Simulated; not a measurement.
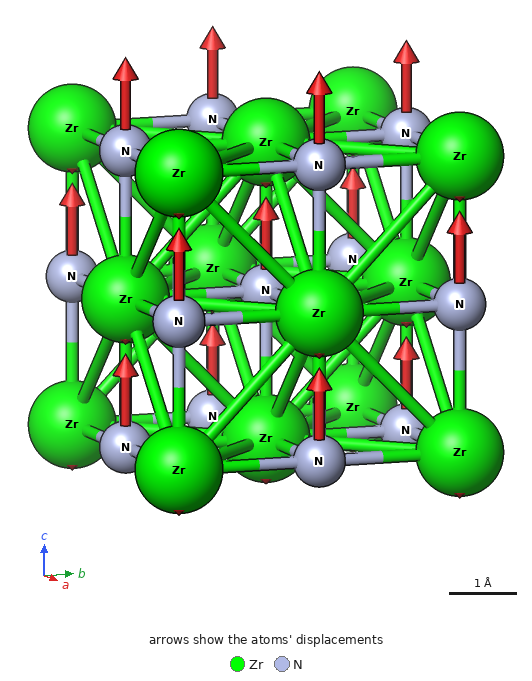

One vibrational mode of crystalline ZrN relaxed at 9 GPa at the zone centre. The red arrows are the displacements of the atoms (eigenvector over the root of the mass), of arbitrary overall length and sign. The picture is a ball-and-stick view of the conventional cell (4 times the calculation's cell), seen slightly off an axis. Lengths and directions refer to the drawn axes.

Theory: DFT PBE, scalar-relativistic, plane waves, PAW. Settings: plane-wave cutoff 420 eV; k-point mesh 16 × 16 × 16; occupations fermi dirac; smearing width 0.15 eV; target pressure 9 GPa; no spin polarisation.

The frequencies depend somewhat on the k-mesh and the smearing.

> What mode is this, and where does it lie in the spectrum?

This is the T₁u mode (triply degenerate; one member of the set is drawn) at 507 cm⁻¹, the only optical level, infrared-active by symmetry. The N sublattice moves against the Zr sublattice, along c; it stretches short N–Zr bonds (2.27 Å); the kinetic energy is shared as N 87 %, Zr 13 %. In this calculation the crystal has no gap, so free carriers would screen its infrared response.

The PBE phonon run behind this took 58 s of wall time on one thread of Intel Xeon at 2.5 GHz (Skylake/Cascade Lake), with a peak memory of 0.66 GiB. Command: `dft run input.yaml --threads 1 --pin off --max-ram 3072MiB --backend cpu --events-out ev --progress --plain --runs-dir out`. The host was shared, and the program was a development build.
